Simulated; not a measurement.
# Calculations on TiB

Part 1: Relaxation

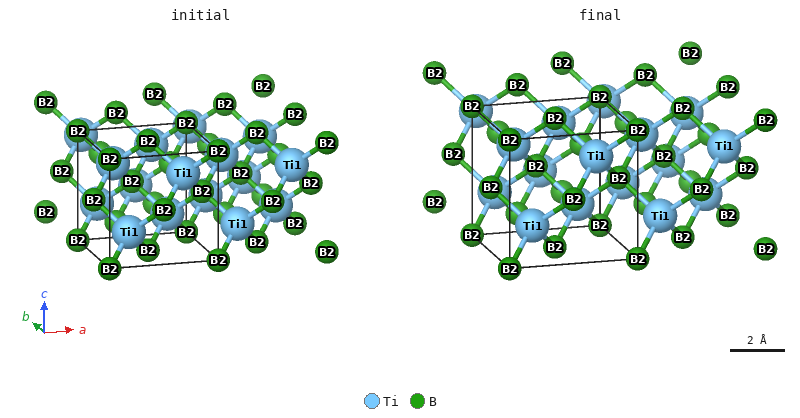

The structure of solid TiB (set up in F-43m) (coarse preliminary run) before (left) and after (right) a relaxation, at one scale.

Style: ball-and-stick. Shown: the conventional cell (4 times the calculation's cell), repeated 2 × 2 × 1 with one cell outlined, slightly off an axis. Lengths and directions refer to the drawn axes.

Theory: DFT r2SCAN, scalar-relativistic, plane waves, PAW.

Input
```yaml
crystal:
  lattice:
    - [0.0, 2.101, 2.101]
    - [2.101, 0.0, 2.101]
    - [2.101, 2.101, 0.0]
  atoms:
    - { symbol: Ti, position: [0.75, 0.75, 0.75] }
    - { symbol: B, position: [0.0, 0.0, 0.0] }
basis:
  ecutwfc: 500
kpoints:
  mp_grid: { grid: [8, 8, 8] }
hamiltonian:
  xc: r2scan
scf:
  occupations: { method: gaussian, width: 0.1 }
output:
  forces: true
  stress: true
  eigenvalues: true
relax:
  adjacent_minimum: "off"
  f_tol: 0.05
  max_steps: 80
  cell: { stress_tol: 0.5 }
```

Launched with:
```bash
dft run input.yaml --threads 1 --pin off --max-ram 2560MiB --backend cpu --events-out ev --progress --plain --runs-dir out
```

**Describe what moved and what it gained.**

No atom moves by more than 0.005 Å relative to the cell. The drawn cell changes as follows: a = b = c 4.202 → 4.948 Å (+17.8 %); the volume changes by +63.3 %. Some distances before and after: Ti1–Ti1 2.971 → 3.499 Å, Ti1–B2 1.820 → 2.143 Å. The space group stays F-43m (No. 216). The energy falls by 1555 meV per atom in 4 accepted moves (5 points after the start). All forces vanish by symmetry, so only the cell relaxes. Pressure: 121.06 GPa at the start and 0.36 GPa at the end. The SCF was repeated once at an unchanged geometry on a basis and grid sized afresh for the cell, which shifted the energy by 6.8 meV per atom at most.

Part 2: Relaxation

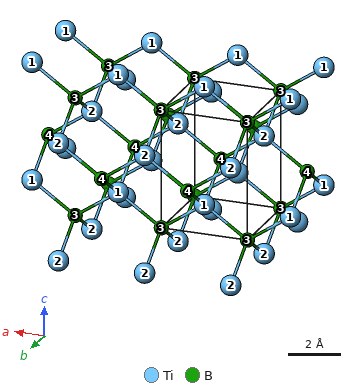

A crystal of TiB (set up in I-4m2), before the relaxation. The picture is a ball-and-stick view of the cell of the calculation, repeated 2 × 1 × 1 with one cell outlined, seen from a free direction.

Case: biaxial strain in the a-b plane of +2.0 %; c and atoms relaxed.

All numbers below come from DFT r2SCAN, scalar-relativistic, plane waves, PAW.

The input:
```yaml
crystal:
  lattice:
    - [2.5262551425, 2.5262551425, 0.0]
    - [-2.5262551425, 2.5262551425, 0.0]
    - [0.0, 0.0, 4.8940001584]
  atoms:
    - { symbol: Ti, position: [0.5, 0.0, 0.25] }
    - { symbol: Ti, position: [0.0, 0.5, 0.75] }
    - { symbol: B, position: [0.0, 0.0, 0.0] }
    - { symbol: B, position: [0.5, 0.5, 0.5] }
basis:
  ecutwfc: 500
kpoints:
  mp_grid: { grid: [16, 16, 10] }
hamiltonian:
  xc: r2scan
scf:
  occupations: { method: gaussian, width: 0.1 }
output:
  forces: true
  stress: true
  eigenvalues: true
relax:
  adjacent_minimum: "off"
  f_tol: 0.008
  max_steps: 40
  cell: { stress_tol: 0.015, fix: [a, b, gamma] }
```

Run as
```bash
dft run input.yaml --threads 1 --pin off --max-ram 2560MiB --backend cpu --events-out ev --progress --plain --runs-dir out
```

### Predict the outcome.

After 5 accepted moves (7 points after the start) the energy has fallen by 13.1 meV per atom. All forces vanish by symmetry, so only the cell relaxes. Pressure: −2.80 GPa at the start and 5.87 GPa at the end. At 2 points the geometry stayed and the basis and grid were re-selected for the new cell (energy shift of 0.3 meV per atom at most each time). The atoms keep their places relative to the cell (all moves are under 0.005 Å). The drawn cell changes as follows: a = b unchanged at 3.573 Å, c 4.894 → 4.488 Å (−8.3 %); the volume changes by −8.3 %. Some distances before and after: Ti1–B3 2.165 → 2.109 Å. Bond angles that change, for instance: B3–Ti1–B3 111.2° → 115.7°, Ti1–B3–Ti1 111.2° → 115.7°, Ti1–B3–Ti2 108.6° → 106.4°.

The end point in the same view:

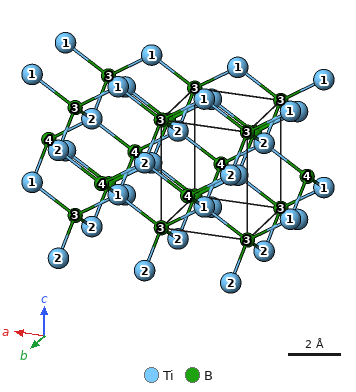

Part 3: A change

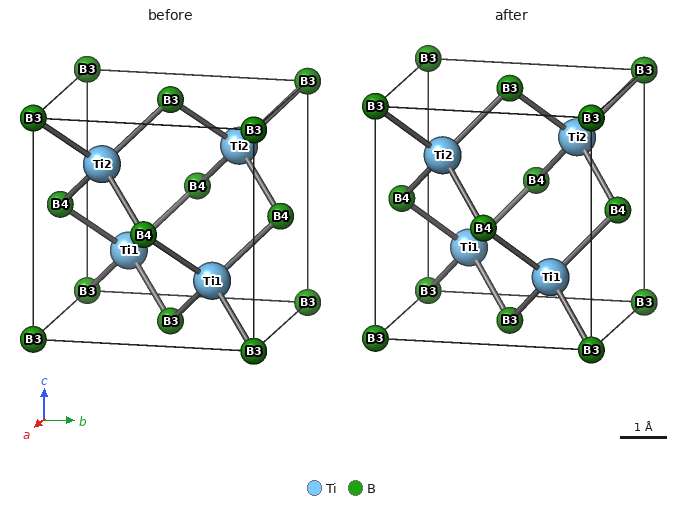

Left: a crystal of TiB (set up in F-43m). Right: the same structure after one change, at the same scale. Style: ball-and-stick. Shown: the conventional cell (2 times the calculation's cell), slightly off an axis. Lengths and directions refer to the drawn axes.

Computed with DFT r2SCAN, scalar-relativistic, plane waves, PAW. Settings: plane-wave cutoff 500 eV; k-point mesh 16 × 16 × 10; occupations gaussian; smearing width 0.1 eV; no spin polarisation.

Q: What was changed?

A: Biaxial strain in the a–b plane, −2.0 %, is applied. The c axis and the atoms are relaxed.

Q: And its effect?

A: The volume changes by +0.7 %, with a = b 4.953 → 4.854 Å (−2.0 %), c 4.953 → 5.195 Å (+4.9 %). The atoms keep their places relative to the cell (all moves are under 0.005 Å). Near-neighbour distances before and after: B–Ti 2.145 → 2.152 Å. The space group (tolerance 0.01 Å) goes from F-43m (No. 216) to I-4m2 (No. 119). Energy change: −3.7 meV per atom. Pressure: 0.0 GPa before, −1.0 GPa after. The principal stresses (compression positive) are 0.0 GPa along c and −1.4 GPa across it.

Wall time of the runs, where recorded: r2SCAN single point (4 atoms), 99 s; r2SCAN cell relaxation (3 runs, 2 to 4 atoms), 16 s to 11 min each. They ran on one thread of AMD EPYC 7R43 (Zen 3) or Arm Neoverse V1. The times give a sense of scale, and aren't a controlled comparison. The hosts were shared, so the times are rough. The program was a development build.
